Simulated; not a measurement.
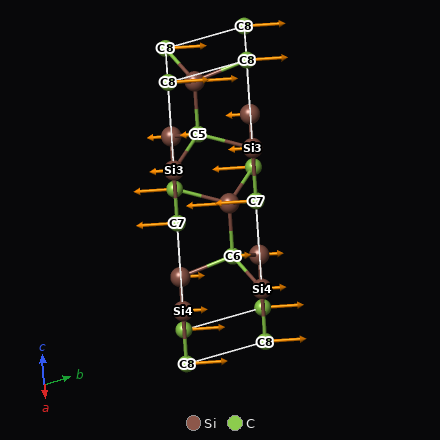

The system is SiC (P6_3mc, No. 186; 8 atoms in the cell); the picture shows the reference structure; orange arrows give the pattern of the mode. The energy is mapped over a normal mode and a strain (zone-centre modes of the 8-atom cell of this scan) (x along [1 0 0], y along [1 2 0], z along [0 0 1] of the conventional cell). Coordinates scanned: (1) amplitude of mode 5 (192 cm⁻¹), largest displacement in the unstrained cell; (2) normal strain along y. Nothing is relaxed (the pattern is fixed in fractional coordinates). The scan uses a 5 × 5 grid. Points are written as (first, second). All energies are given in eV per cell relative to the lowest grid point. These are results of DFT LDA, scalar-relativistic, plane waves, PAW, not measurements. Settings: cutoff 520 eV, k-mesh 12×12×4 in the order of the run's cell vectors, gaussian smearing 0.05 eV, no spin polarisation.

Its coordinates:

```yaml
crystal:
  lattice:
    - [3.05847, 0.00000, 0.00000]
    - [-1.52923, 2.64871, 0.00000]
    - [0.00000, 0.00000, 10.01202]
  atoms:
    - { symbol: Si, position: [0.66667, 0.33333, 0.93784] }
    - { symbol: Si, position: [0.33333, 0.66667, 0.43784] }
    - { symbol: Si, position: [0.00000, 0.00000, 0.68790] }
    - { symbol: Si, position: [0.00000, 0.00000, 0.18790] }
    - { symbol: C, position: [0.66667, 0.33333, 0.74981] }
    - { symbol: C, position: [0.33333, 0.66667, 0.24981] }
    - { symbol: C, position: [0.00000, 0.00000, 0.50045] }
    - { symbol: C, position: [0.00000, 0.00000, 0.00045] }
```

Range: amplitude of mode 5 (192 cm⁻¹), largest displacement in the unstrained cell from −0.22 to 0.22 Å; normal strain along y from −7.0 to 7.0 %.

> What landscape does the calculation give?

The lowest grid point is at (0.00 Å, 0.0 %). No other kind of well shows on this grid. The highest grid point, (0.22 Å, −7.0 %), lies 1.14 eV above the lowest. The gap on the k-mesh is 2.2 eV at the lowest point and runs from 1.4 to 2.2 eV over the map.

```tsv
second ↓, first →	−0.22	−0.11	0.00	0.11	0.22
7.0	0.94	0.69	0.60	0.69	0.95
3.5	0.49	0.25	0.16	0.24	0.48
0.0	0.30	0.07	0.00	0.08	0.30
−3.5	0.45	0.25	0.19	0.27	0.49
−7.0	1.02	0.86	0.82	0.91	1.14
```

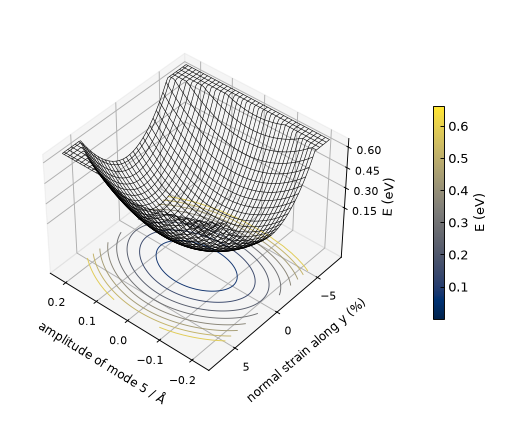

In the figure: a relief with its contours projected below, the highest walls cut off. Between grid points the surface is interpolated.

The whole map (25 points run) took 12 min on 2 threads of Arm Neoverse N1, with other jobs on the host.

PAW datasets: the set soft_1.
